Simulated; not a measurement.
A series of calculations on TiC

### Scan

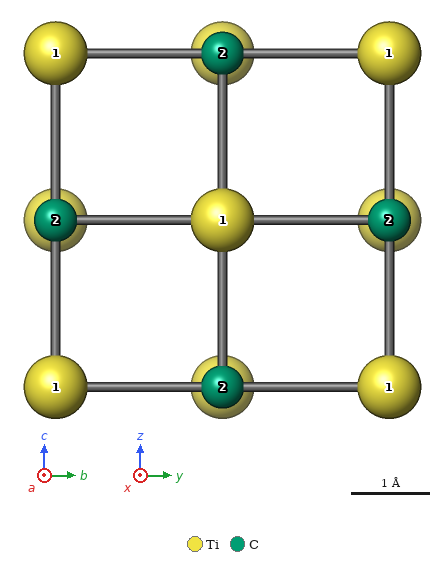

Solid TiC (Fm-3m): the ratio of the cell's length along z to its lengths across, counted as 1 for the reference, is changed at fixed volume (a tetragonal or Bain path), with the atoms kept at their fractional coordinates. x, y and z are the Cartesian axes of the input. The picture shows the reference cell. Style: ball-and-stick. Shown: the conventional cell (4 times the calculation's cell), along the a axis. Lengths and directions refer to the drawn axes.

Method: DFT PBE, scalar-relativistic, plane waves, PAW. Set-up: plane-wave cutoff 420 eV; k-point mesh 20 × 20 × 20; occupations gaussian; smearing width 0.15 eV; no spin polarisation. Energies (free energies at the smearing named) are counted from the cell as listed in its source, which wasn't relaxed.

```
CELL_PARAMETERS angstrom
0.00000 2.16400 2.16400
2.16400 0.00000 2.16400
2.16400 2.16400 0.00000
ATOMIC_POSITIONS crystal
Ti 0.00000 0.00000 0.00000
C 0.50000 0.50000 0.50000
```

Predict the energy profile (the relative ratio: 0.650, 0.707, 0.780, 0.850, 0.920, 0.960, 1.000, 1.050, 1.100, 1.200, 1.300, 1.414, 1.500).

```tsv
axial ratio over its reference value	E − E(ref) (meV/atom)
0.650	2485
0.707	1537
0.780	709
0.850	271
0.920	64
0.960	15
1.000	0
1.050	19
1.100	70
1.200	246
1.300	507
1.414	892
1.500	1234
```

The lowest computed point lies at the relative ratio 1.00 (0 meV/atom). The end points stand at 2485 meV/atom (0.65) and 1234 meV/atom (1.50). The unrelaxed reference is under a pressure of 0.9 GPa. The distortion takes the space group from Fm-3m to I4/mmm. At the relative ratio 1.50 the cell of the drawing goes a 4.328 → 3.781 Å, b 4.328 → 3.781 Å, c 4.328 → 5.671 Å.

The computed profile:

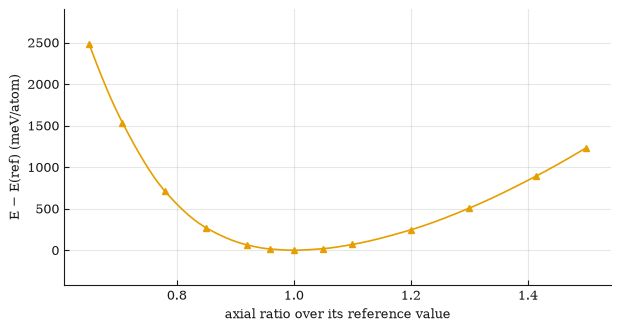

### Scan

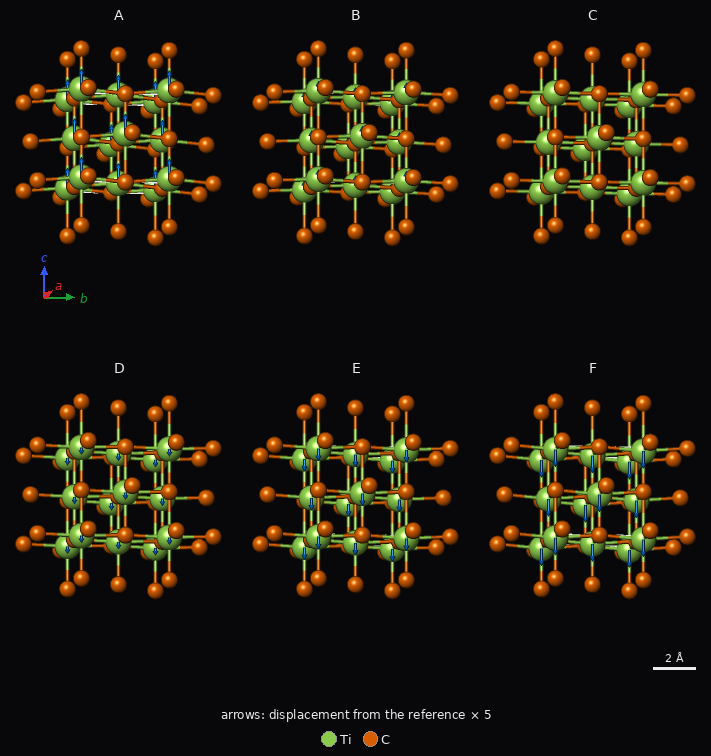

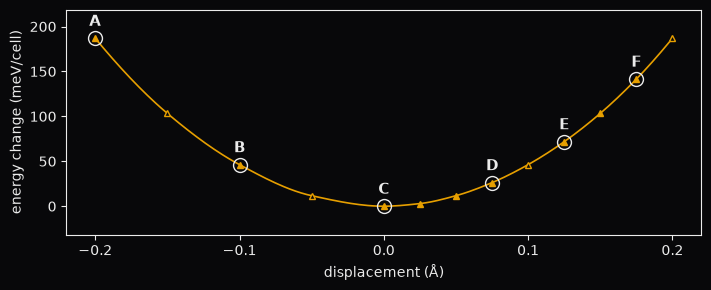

A scan of a crystal of TiC (Fm-3m): the whole Ti sublattice is shifted rigidly, towards the nearest copy of atom 2 (C) at 2.164 Å, all else fixed. The lettered frames are marked on the plot. Hollow markers are points alike by symmetry, not computed again. A ball-and-stick model of the conventional cell (4 times the calculation's cell), seen along the a axis, with a slight tilt. Blue arrows: displacements from the reference. Lengths and directions refer to the drawn axes.

The calculation used DFT PBE, scalar-relativistic, plane waves, PAW. (plane-wave cutoff 420 eV; k-point mesh 18 × 18 × 18; occupations gaussian; smearing width 0.15 eV; no spin polarisation). Energies (free energies at the smearing named) are counted from the cell as listed in its source, which wasn't relaxed.

Read off the main features of the energy profile.

Of the computed points the lowest is at the displacement 0.00 Å, 0.0 meV/cell. At the ends of the scan the energy is 186.9 meV/cell (−0.20 Å) and 186.9 meV/cell (0.20 Å). A fit over the points gives a curvature at zero of about 9.4 eV/Å² per cell. The well is symmetric. At the highest point the shortest interatomic distance is 1.96 Å, against 2.16 Å in the reference. The distortion takes the space group from Fm-3m to I4mm.

### Energy map

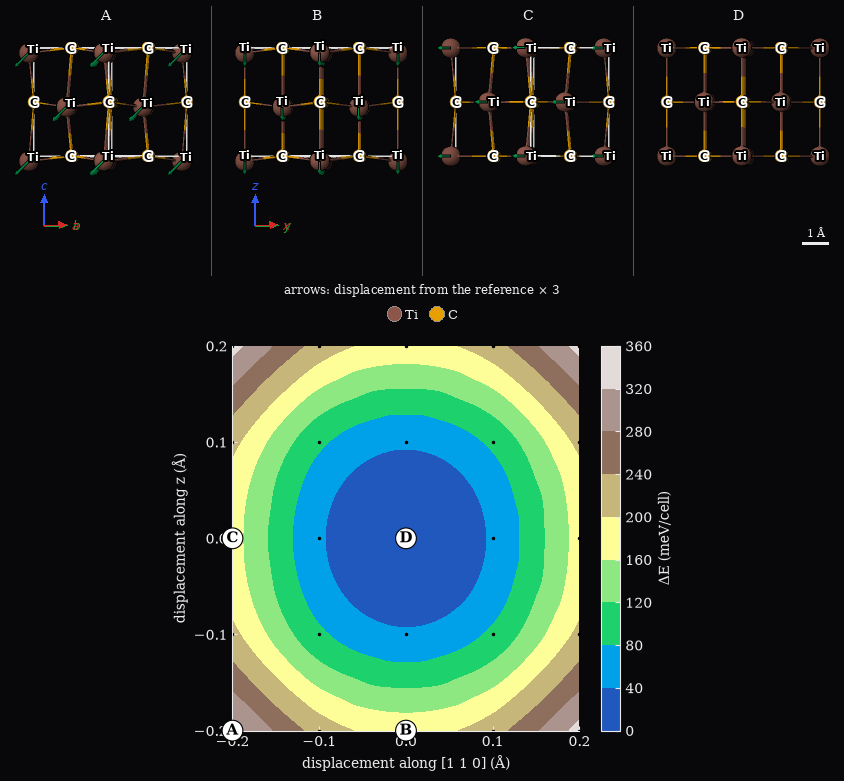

Crystalline TiC (Fm-3m): the Ti atom (one in each cell of 2 atoms) is moved over the plane of the Cartesian directions [1 1 0] and z, all else fixed. The map is interpolated between the computed points (dots). The lettered frames are marked on it. The picture is a ball-and-stick view of the conventional cell (4 times the calculation's cell), seen nearly along the normal of the scanned plane. Green arrows: displacements from the reference. Lengths and directions refer to the drawn axes.

Computed with DFT PBE, scalar-relativistic, plane waves, PAW. Set-up: plane-wave cutoff 420 eV; k-point mesh 18 × 18 × 18; occupations gaussian; smearing width 0.15 eV; no spin polarisation. Energies (free energies at the smearing named) are counted from the cell as listed in its source, which wasn't relaxed.

> Where is the lowest point of the map, and what else does it tell?

In pairs of (displacement along [1 1 0] (Å); displacement along z (Å)): the lowest computed point lies at (0.00, 0.00) (0 meV/cell), the highest at (−0.20, −0.20), (0.20, 0.20), (0.20, −0.20), (−0.20, 0.20) (333 meV/cell).  Over the ranges scanned the energy rises by about as much along both axes. The frames lie at A (−0.20, −0.20): 333 meV/cell, B (0.00, −0.20): 187 meV/cell, C (−0.20, 0.00): 176 meV/cell, D (0.00, 0.00): 0 meV/cell.

The computed points:

Rows: displacement along [1 1 0] (Å); columns: displacement along z (Å); values in meV/cell.

```csv
,−0.20,−0.10,0.00,0.10,0.20
−0.20,333,211,176,211,333
−0.10,224,89,46,89,224
0.00,187,46,0,46,187
0.10,224,89,46,89,224
0.20,333,211,176,211,333
```

Timing: 30 of the runs behind this (PBE single point; inputs of 2 atoms) needed 2.6 to 23 s of wall time each (median 8.8 s), on one thread of various Arm Neoverse and Intel Xeon processors. Launch command: `dft run input.yaml --threads 1 --pin off --max-ram 2560MiB --backend cpu --events-out ev --progress --plain --runs-dir out`. The hosts were shared with other jobs. The program was a development build.
